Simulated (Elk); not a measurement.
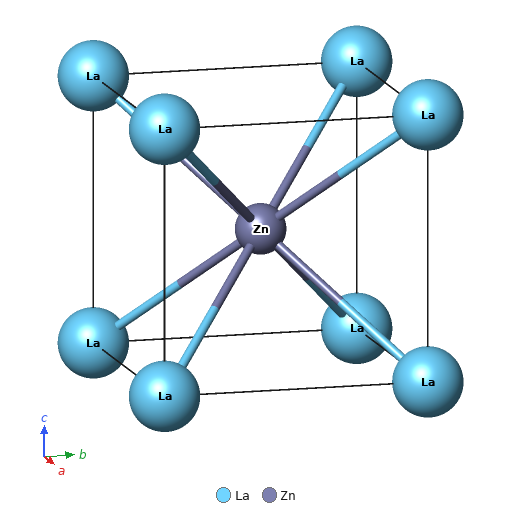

Ball-and-stick representation of a periodic structure, projected slightly off an axis. The frame is the conventional unit cell; atoms at its boundary are shown with their periodic copies.

Question: Find the formula by counting the atoms in the cell.

Answer: LaZn. The cell holds 1 La, 1 Zn, counting shared atoms by their share.

Question: Which Bravais lattice does it have?

Answer: Primitive cubic.

Question: Identify the space group.

Answer: Pm-3m (No. 221), with La on 1a and Zn on 1b.

Question: What structure family is shown?

Answer: Caesium chloride (CsCl, B2) type.

Question: What is Zn bonded to?

Answer: Eight La in a cubic arrangement.

Its origin is a structure listed in the Materials Project. Earlier steps of the study may have refined or changed the cell and positions. It went into a calculation with Elk.

Cost: the Elk run behind this (2 atoms in its input) needed 2.7 min on one thread of Arm Neoverse N1. Launch command: `OMP_NUM_THREADS=1 elk`. The host was shared with other jobs.
